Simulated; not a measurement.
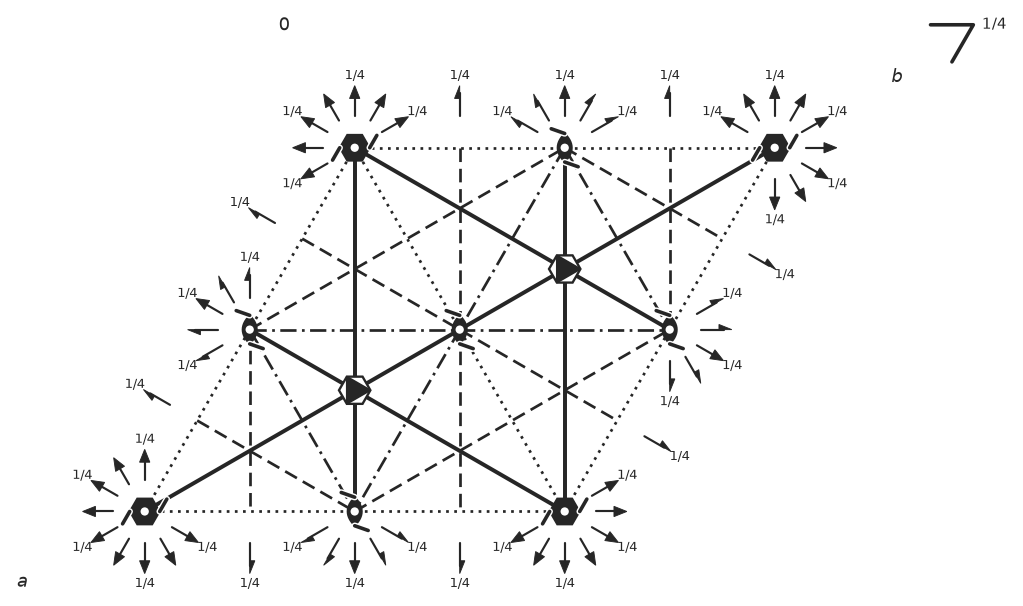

Symmetry elements of a space group, projected down c, computed from the operations of a computed or model structure of composition C.

Symbols follow the International Tables: origin at the upper left, the third axis towards the viewer; heavy, dashed, dotted, dash-dotted and dash-dot-dot lines are mirror, in-plane glide, out-of-plane glide, diagonal (n; with arrows d) and double (e) glide planes seen edge on; arrows at the rim are 2 (full head) and 2₁ (half head) axes in the plane; the corner sign is a plane parallel to the page; fractions are heights. Handed screw axes carry their printed symbol instead of tails.

Q: Give the Hermann–Mauguin symbol and number.

A: P6₃/mmc, No. 194; primitive hexagonal, point group 6/mmm, 24 general positions a cell.

Q: List the elements shown.

A: −6 axes along c at (1/3, 2/3), (2/3, 1/3); 6₃ axes along c at (0, 0); 2₁ axes along c at (0, 1/2), (1/2, 0), (1/2, 1/2); inversion centres at (0, 0), (0, 1/2), (1/2, 0), (1/2, 1/2); mirror planes holding c and [1 2 0] or [2 1 0] or [−1 1 0]; in-plane glide planes holding c and [1 2 0] or [2 1 0] or [−1 1 0]; c glide planes normal to a*, at x = 0; n glide planes normal to a*, at x = 1/2; c glide planes normal to b*, at y = 0; n glide planes normal to b*, at y = 1/2; c glide planes holding c and [1 1 0]; diagonal glide planes holding c and [1 1 0]; a mirror plane normal to c at height 1/4; 2 axes along [1 1 0] at height 0; 2 axes along [1 2 0] at height 1/4; 2 axes along [2 1 0] at height 1/4; 2 axes along [−1 1 0] at height 1/4; 2 axes along a at height 0; 2 axes along b at height 0; 2₁ axes along [1 1 0] at height 0; 2₁ axes along [1 2 0] at height 1/4; 2₁ axes along [2 1 0] at height 1/4; 2₁ axes along [−1 1 0] at height 1/4; 2₁ axes along a at height 0; 2₁ axes along b at height 0. Heights repeat every half period; positions are (a, b) fractions, modulo 1.

Q: Write the general positions (in any order).

A: x, y, z
−x, −y, −z
x−y, x, z+1/2
−x+y, −x, −z+1/2
−y, x−y, z
y, −x+y, −z
−x, −y, z+1/2
x, y, −z+1/2
−x+y, −x, z
x−y, x, −z
y, −x+y, z+1/2
−y, x−y, −z+1/2
−y, −x, −z+1/2
y, x, z+1/2
−x, −x+y, −z
x, x−y, z
−x+y, y, −z+1/2
x−y, −y, z+1/2
y, x, −z
−y, −x, z
x, x−y, −z+1/2
−x, −x+y, z+1/2
x−y, −y, −z
−x+y, y, z

Cost: the calculation behind this (4 atoms in its input) needed 18 s of wall time on one thread (processor not recorded). Launch command: `dft run input.yaml --threads 1 --pin off --max-ram 3072MiB --backend cpu --events-out ev --progress --plain --runs-dir out`. The program was a development build.
